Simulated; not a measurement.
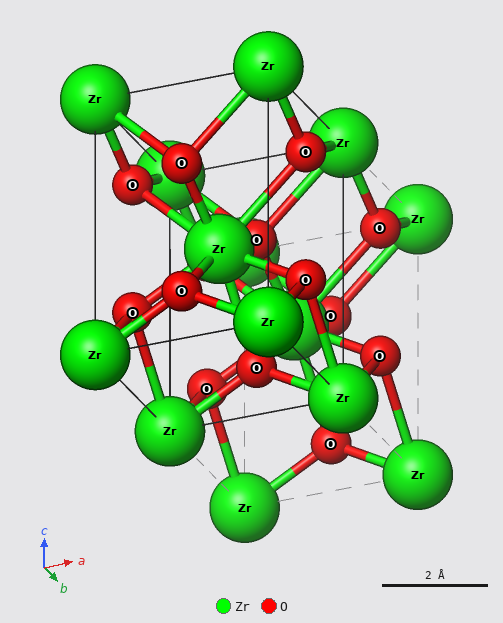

Structure drawing (ball-and-stick), viewed from a general direction. The structure is repeated 1×2×1 times; solid lines mark one conventional unit cell.

ZrO2, space group P4_2/nmc (No. 137), a = 3.60 Å, b = 3.60 Å, c = 5.44 Å, α = 90.00°, β = 90.00°, γ = 90.00°.

All computed values are from DFT, r2SCAN with spin-orbit coupling, plane waves, PAW. Settings: wavefunction cutoff 500 eV, an 8×8×6 sampling of the Brillouin zone, no moments seeded, so the run stays non-magnetic, spinor wavefunctions.

Is it conducting or gapped at this level?

An insulator at this level, with a gap of 4.71 eV, indirect; the smallest direct gap is 4.76 eV.

Which way would the volume go on relaxing?

The computed pressure is -4.5 GPa (stretched: it would shrink). The stress isn't hydrostatic: its largest component is 9.5 GPa.

Its origin is a structure listed in the Materials Project. The cell was then strained or its atoms displaced on purpose. The program was used for an electronic-structure calculation on it.

At this level of theory the run's own cell isn't at rest (stretched, at -5 GPa), so its distances can differ from those at equilibrium, the more so the softer the solid.

The run behind this (6 atoms in its input) needed 17 s (wall time) on one NVIDIA H100 GPU, with 2 threads of AMD EPYC 7R13 (Zen 3). The host was shared, so the time is rough. The program was a development build.
